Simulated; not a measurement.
# Calculations on CsAu

**1. Relaxation**

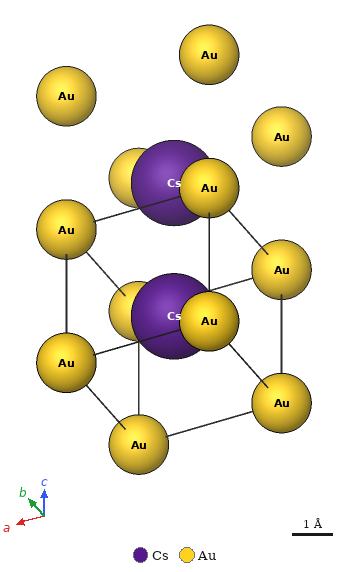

Starting structure of solid CsAu (set up in P4/mmm). Style: spheres-only. Shown: the cell of the calculation, repeated 1 × 1 × 2 with one cell outlined, from a free direction.

Case: biaxial strain in the a-b plane of -1.0 %; c and atoms relaxed.

Theory: DFT LDA, scalar-relativistic, plane waves, PAW.

Input
```yaml
crystal:
  lattice:
    - [4.0067025605, 0.0, 0.0]
    - [0.0, 4.0067025605, 0.0]
    - [0.0, 0.0, 4.0714573493]
  atoms:
    - { symbol: Cs, position: [0.5, 0.5, 0.5] }
    - { symbol: Au, position: [0.0, 0.0, 0.0] }
basis:
  ecutwfc: 420
kpoints:
  mp_grid: { grid: [8, 8, 8] }
hamiltonian:
  xc: lda
scf:
  occupations: { method: gaussian, width: 0.02 }
output:
  forces: true
  stress: true
  eigenvalues: true
  write_density: true
  write_potential: true
  elf: true
  volumetric_format: npy
relax:
  adjacent_minimum: "off"
  f_tol: 0.008
  max_steps: 40
  cell: { stress_tol: 0.015, fix: [a, b, gamma] }
```

Command:
```bash
dft run input.yaml --threads 1 --pin off --max-ram 2560MiB --backend cpu --events-out ev --progress --plain --runs-dir out
```

Predict the outcome.

The energy falls by 0.1 meV per atom in 2 accepted moves (3 points after the start). All forces vanish by symmetry, so only the cell relaxes. Pressure: 0.27 GPa at the start and 0.13 GPa at the end. The SCF was repeated once at an unchanged geometry on a basis and grid sized afresh for the cell, which shifted the energy by less than 0.05 meV per atom at most. The atoms keep their places relative to the cell (all moves are under 0.005 Å). The volume changes by +0.6 %, with a = b unchanged at 4.007 Å, c 4.071 → 4.097 Å (+0.6 %). Near-neighbour distances that change, for instance: Cs1–Au2 3.489 → 3.496 Å. The space group stays P4/mmm (No. 123).

History of the run:

```csv
step,"E − E(0), meV/atom","pressure, GPa","volume, Å³/atom",note
0,0.00,0.27,32.681,
1,-0.06,0.23,32.747,
2,-0.10,0.13,32.883,
3,-0.11,0.13,32.883,"same geometry, new basis"
```

**2. Relaxation**

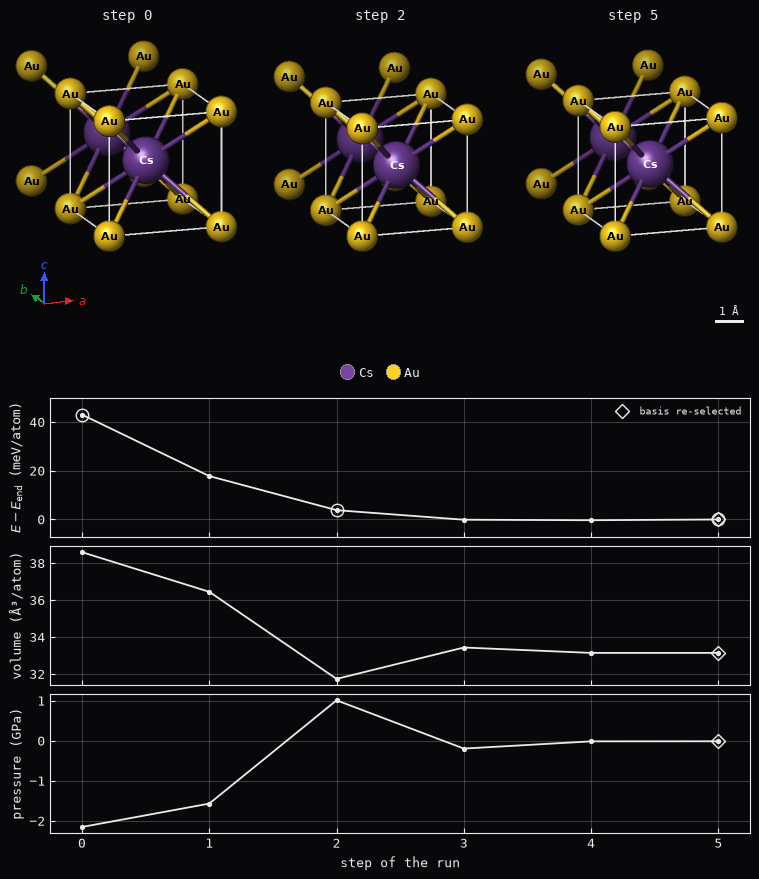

Frames of a relaxation of a crystal of CsAu (set up in Pm-3m), marked on the history of the run. Style: ball-and-stick. Shown: the cell of the calculation, repeated 1 × 2 × 1 with one cell outlined, slightly off an axis.

These are results of DFT LDA, scalar-relativistic, plane waves, PAW, not measurements. Set-up: plane-wave cutoff 420 eV; k-point mesh 6 × 6 × 6; occupations gaussian; smearing width 0.02 eV; no spin polarisation; cell and atoms relaxed; force threshold 0.005 eV/Å; at most 80 steps.

What happens along the run?

Answer. The energy falls by 43.1 meV per atom in 4 accepted moves (5 points after the start). All forces vanish by symmetry, so only the cell relaxes. Pressure: −2.15 GPa at the start and −0.01 GPa at the end. The SCF was repeated once at an unchanged geometry on a basis and grid sized afresh for the cell, which shifted the energy by 0.3 meV per atom at most. The atoms keep their places relative to the cell (all moves are under 0.005 Å). The drawn cell changes as follows: a = b = c 4.258 → 4.047 Å (−5.0 %); the volume changes by −14.1 %. Among the contacts that change: Au–Cs 3.688 → 3.505 Å. The space group stays Pm-3m (No. 221). Energy changes below include the shifts from bases selected anew. From step 0 to 2: volume −17.8 %, energy −39.2 meV per atom. From step 2 to 5: volume +4.4 %, energy −3.8 meV per atom.

| step | E − E(0), meV/atom | pressure, GPa | volume, Å³/atom | note |
| --- | --- | --- | --- | --- |
| 0 | 0.00 | -2.15 | 38.600 |  |
| 1 | -25.24 | -1.57 | 36.455 |  |
| 2 | -39.25 | 1.01 | 31.739 |  |
| 3 | -43.18 | -0.19 | 33.438 |  |
| 4 | -43.38 | -0.01 | 33.146 |  |
| 5 | -43.08 | -0.01 | 33.146 | same geometry, new basis |

**3. Series**

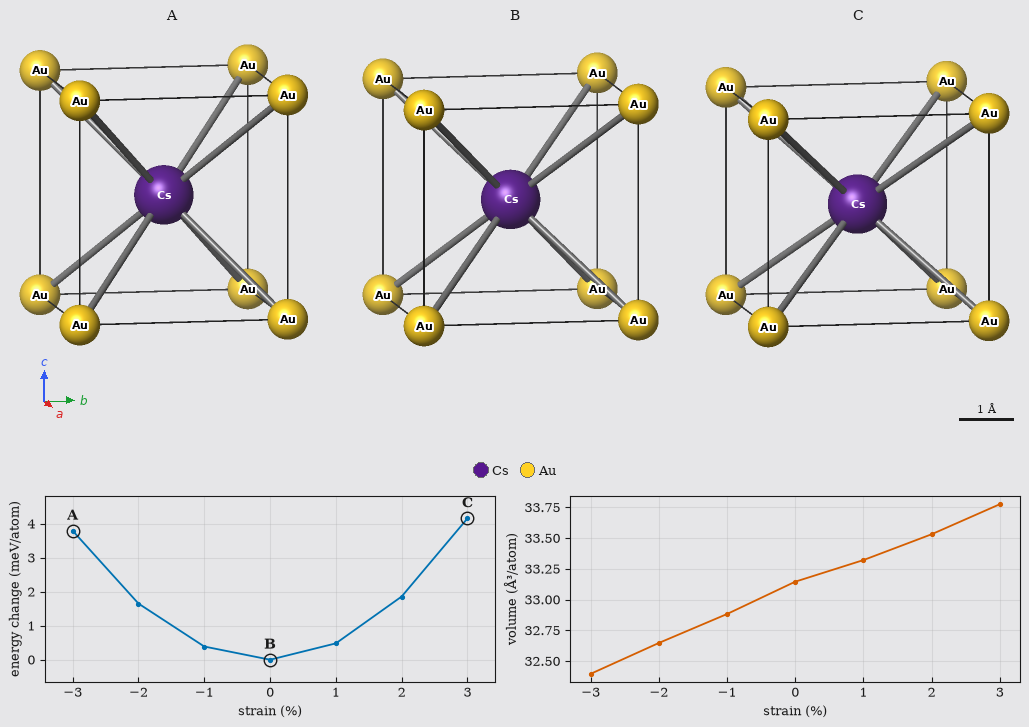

Members of a series of calculations on a crystal of CsAu (set up in Pm-3m), marked on the first curve. The picture is a ball-and-stick view of the cell of the calculation, seen slightly off an axis.

These are results of DFT LDA, scalar-relativistic, plane waves, PAW, not measurements. Set-up: plane-wave cutoff 420 eV; k-point mesh 8 × 8 × 8; occupations gaussian; smearing width 0.02 eV; no spin polarisation.

> Which kind of strain is it, and how does the structure respond?

Biaxial strain in the a–b plane, c and atoms relaxed. A (strain −3.0 %): energy change 3.8 meV/atom, volume 32.40 Å³ per atom. B (strain 0.0 %): energy change 0.0 meV/atom, volume 33.15 Å³ per atom. C (strain 3.0 %): energy change 4.2 meV/atom, volume 33.78 Å³ per atom. The rest compares A with C. Cell: a = b 3.926 → 4.169 Å (+6.2 %), c 4.204 → 3.887 Å (−7.5 %). Volume +4.3 %. Near-neighbour distances before and after: Cs–Cs 4.204 → 3.887 Å, Cs–Cs 3.926 → 4.169 Å, Au–Cs 3.482 → 3.531 Å.

Wall time of the runs with 2 atoms in the input, where recorded: LDA single point, 1.3 s on one thread of Intel Xeon 6975P-C (Granite Rapids); LDA cell relaxation (7 runs), 13 to 27 s each on one thread of Arm Neoverse V1. The times give a sense of scale, and aren't a controlled comparison. The hosts were shared, so the times are rough. The program was a development build.
